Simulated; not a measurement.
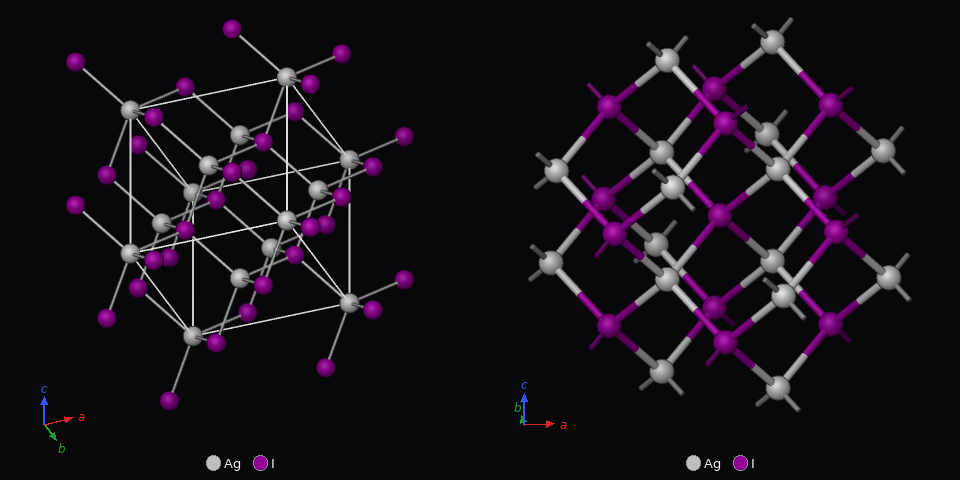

Left: the structure. Right: its underlying net. Nodes are coloured by element. Short stubs are edges that leave the cut-out.

AgI (space group F-43m, No. 216): the end point of a relaxation with DFT PBEsol, scalar-relativistic, plane waves, PAW.

Bonds are taken as Ag–I below 3.1 Å; no other contact counts. Atoms with one bond or none are removed and atoms with two bonds are replaced by edges, until no such atom is left.

The result is a uninodal 4-connected, three-periodic net: Ag and I are 4-connected nodes. It is the dia net, known from diamond, zinc blende and cristobalite. It is a single net, without interpenetration.

| node | links | point symbol | coordination sequence |
| --- | --- | --- | --- |
| Ag and I | 4 | 6⁶ | 4 12 24 42 |

The PBEsol elastic-constant run behind this (2 atoms in its input) needed 37 s of wall time on 4 threads (processor not recorded). The program was a development build.
